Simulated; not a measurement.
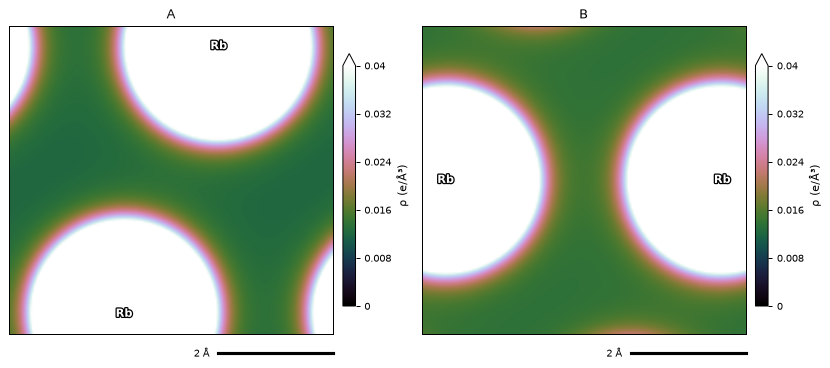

Rb. The valence charge density (pseudo) of two cells that differ in size, on the (101̄) plane of each (indices in the axes of the calculation cell), at one length scale and on one colour scale: A has 93.4 Å³ an atom and B 86.4.

Level of theory: DFT PBEsol, scalar-relativistic, plane waves, PAW.

In a PAW calculation such maps are meaningful between the atoms, not at the nuclei.

Question: What does the compression do to the bonding and the properties?

Answer: From the larger cell to the smaller, the shortest Rb–Rb contact goes from 4.95 to 4.82 Å, and the density at its midpoint from 0.01 to 0.01 e/Å³; the pressure goes from −0.2 to 0.0 GPa.

Two timed runs behind this (PBEsol single point) took 1.3 s of wall time each, on one thread of AMD EPYC 9R45 (Zen 5). The hosts were shared, and the program was a development build.
